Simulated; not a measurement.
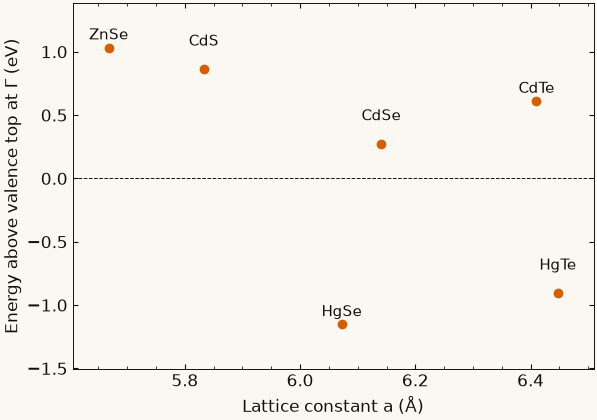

Lowest conduction level at Γ, counted from the valence-band top at Γ, for six zincblende crystals against the lattice constant, each in its database cell. A negative value at Γ means that the s-like level, then filled, lies under the p-like triplet: the bands are inverted and there is no gap. All by LAPW with LDA, without spin-orbit coupling, no moments; potentials: all-electron LAPW.

Does the value at Γ follow the lattice constant?

Answer. No: there is no clear trend (correlation −0.53). More than one element changes from compound to compound, so size isn't the only cause. The lowest value is −1.15 eV (HgSe) and the highest 1.03 eV (ZnSe).

```
compound  a (Å)    k mesh  Γ (eV)
    ZnSe  5.668     8×8×8    1.03
     CdS  5.833     8×8×8    0.86
    HgSe  6.072     9×9×9   −1.15
    CdSe  6.141     8×8×8    0.27
    CdTe  6.410  10×10×10    0.61
    HgTe  6.447  11×11×11   −0.91
```

Spin-orbit coupling is left out, which matters for Hg, Te and Se. LDA, GGA and most meta-GGA functionals understate gaps. The usual form of CdS is wurtzite, though both occur. The usual form of CdSe is wurtzite, though both occur.

Timing: 6 timed runs behind this (inputs of 2 atoms) needed 10 to 49 s of wall time each (median 20 s), on one thread of various Arm Neoverse and Intel Xeon processors (where recorded). Some hosts were shared, and the program was a development build.
